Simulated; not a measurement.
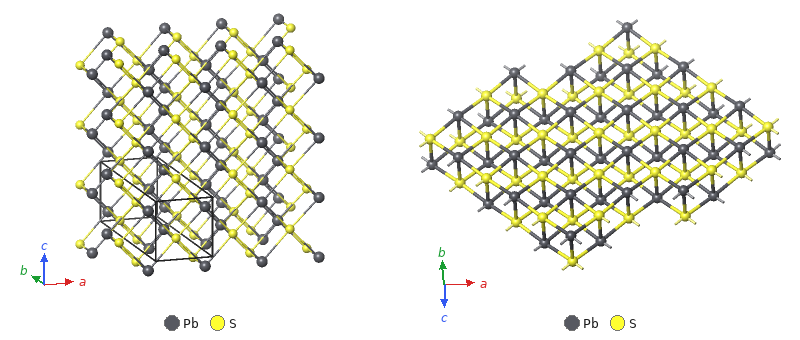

Left: the structure. Right: its underlying net. Nodes are coloured by element. One layer is drawn. Short stubs are edges that leave the cut-out.

PbS (space group Cmcm, No. 63). Coordinates: the geometry relaxed with DFT PBE, scalar-relativistic, plane waves, PAW.

Bonds are taken as Pb–S below 3.4 Å. Atoms with one bond or none are removed and atoms with two bonds are replaced by edges, until no such atom is left.

The result is a uninodal 5-connected, two-periodic (layers) net: Pb and S are 5-connected nodes. The layers lie parallel to (010).

```tsv
node	links	point symbol	coordination sequence
Pb and S	5	4⁸·6²	5 12 20 28 36 44 52 60 68 76
```

Run time: the PBE cell relaxation behind this (4 atoms in its input) took 77 s of wall time on one thread of Arm Neoverse V2, with a peak memory of 0.49 GiB. The host was shared with other jobs. The program was a development build.
